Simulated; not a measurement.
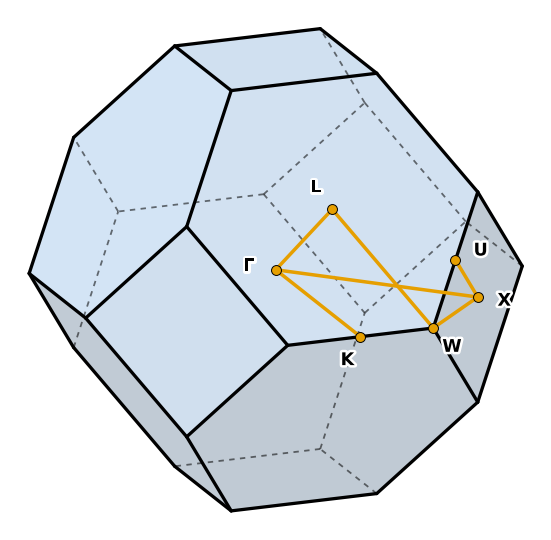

Crystal: K3Sb, the geometry relaxed with the program, DFT PBE, scalar-relativistic, plane waves, PAW. The figure shows the first Brillouin zone with its special points and a band path. All values are computed from the atomic coordinates in the standard setting (tolerance 0.002 Å).

Labels and path follow the convention of Hinuma et al. (2017), as computed by seekpath.

### Which Bravais lattice has this zone?

A face-centred cubic lattice (cF; extended symbol cF2). The zone is a truncated octahedron in its combinatorial type: 14 faces (6 with 4 edges, 8 with 6 edges), 36 edges, 24 vertices.

### Write the standard path through the labelled points.

Γ–X–U | K–Γ–L–W–X

Time and hardware: the PBE cell relaxation behind this (4 atoms in its input) took 14 s on one thread (processor not recorded). The program was a development build.
